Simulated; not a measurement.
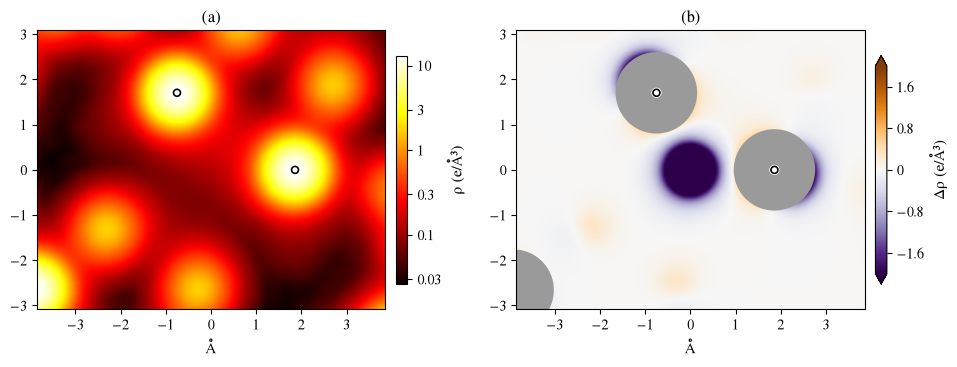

A point defect in In2O3, in a 40-site supercell (relaxed): (a) valence pseudo-density and (b) its difference from the perfect crystal, on a plane through the defect site (centre) and two of its neighbours; periodic copies of the defect may show near the edges. Circles mark nuclei; grey discs cover the cores in (b).

Host space group R-3c; k mesh 3×3×3, Gaussian smearing of 0.05 eV; spin-polarised. Periodic copies of the defect are only 8.0 Å apart, so its states may overlap. The defect started at one place with small seeded moments; other sites and spin states weren't tried.

Computed with DFT PBE, scalar-relativistic, plane waves, PAW.

### Which defect is it: interstitial H, interstitial Li or an oxygen vacancy?

An oxygen vacancy: the site holds no atom, and the density that its bonds or shells gave is missing. Counted by group (filled d shells left out), the cell holds 6 valence electrons fewer than the perfect one, and no moment.

Run times: 3 timed runs behind this (inputs of 39 to 40 atoms) needed 8.9 s to 8.6 min of wall time each, on 4 threads of Arm Neoverse V2. The hosts were shared with other jobs. The program was a development build.
